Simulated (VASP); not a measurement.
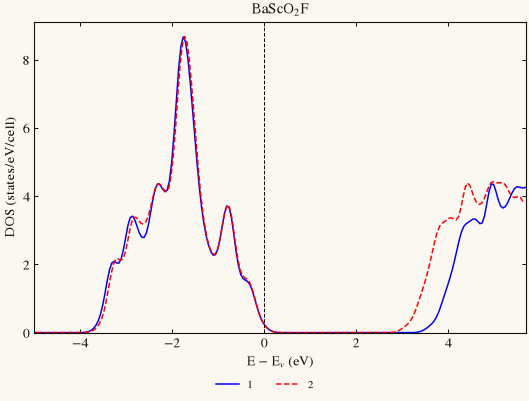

Total densities of states of BaScO2F, space group P4/mmm (No. 123), 5 atoms in the cell, by two methods on the same cell. The curves are built from the levels of the k mesh with Gaussians 0.3 eV wide, which also blur the band edges. Each is counted from its own valence-band top.

### Which curve is which? The methods: PBE (VASP), r2SCAN (VASP).

1 is r2SCAN (VASP); 2 is PBE (VASP). r2SCAN (VASP) gives a gap of 3.59 eV and PBE (VASP) gives a gap of 3.07 eV.

Settings. r2SCAN (VASP): DFT, r2SCAN, plane waves, PAW, 6×6×6 k mesh, 520 eV cutoff, Gaussian smearing of 0.01 eV (VASP 6.6.1). PBE (VASP): DFT, PBE, plane waves, PAW, 6×6×6 k mesh, 520 eV cutoff (VASP 6.6.1).

Wall times with 5 atoms in the input: PBE single point, 74 s; r2SCAN single point, 3.1 min. They ran on one MPI rank of Intel Xeon Platinum 8488C. This isn't a like-for-like benchmark. The hosts were shared with other jobs.
